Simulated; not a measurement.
Start from this file.

```cif
data_structure
_symmetry_space_group_name_H-M 'P 1'
_symmetry_Int_Tables_number 1
_cell_length_a 3.4343
_cell_length_b 3.4343
_cell_length_c 3.4343
_cell_angle_alpha 90.000
_cell_angle_beta 90.000
_cell_angle_gamma 90.000
_cell_volume 40.50
loop_
_atom_site_label
_atom_site_type_symbol
_atom_site_fract_x
_atom_site_fract_y
_atom_site_fract_z
_atom_site_occupancy
Cu1 Cu 0.00000 0.00000 0.00000 1
Cu2 Cu 0.00000 0.50000 0.50000 1
Cu3 Cu 0.50000 0.00000 0.50000 1
Cu4 Cu 0.50000 0.50000 0.00000 1
```

> Interpret the file: composition, symmetry and coordination.

The element is copper. Its lattice is face-centred cubic, its space group Fm-3m (No. 225). The prototype is face-centred cubic (Cu type). The cell holds four atoms. The coordination shell of Cu holds twelve Cu in a cuboctahedral arrangement at 2.43 Å. The bonds build a three-dimensional framework.

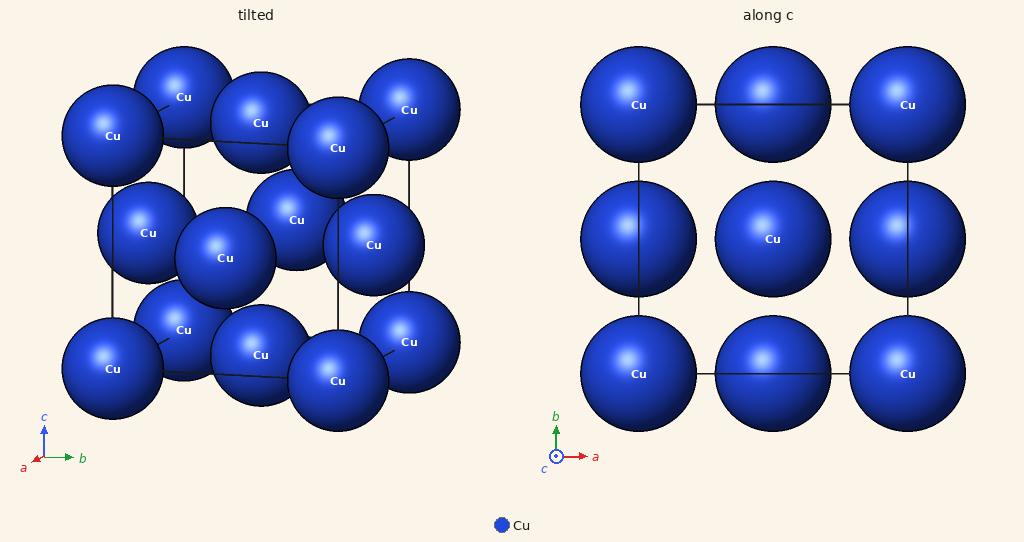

The image is a spheres-only drawing of a crystal, viewed slightly off an axis and along the c axis. The lines enclose the conventional unit cell; boundary atoms appear with their images. Colours: copper blue.

Its origin is a structure as deposited in the Crystallography Open Database. The cell was then strained or its atoms displaced on purpose. The program was used for an electronic-structure calculation on it.

At this level of theory the cell isn't at rest (compressed, at 27 GPa), so its distances can differ from those at equilibrium, the more so the softer the solid.

The r2SCAN single point behind this took 4 s of wall time on one thread (processor not recorded). The program was a development build.
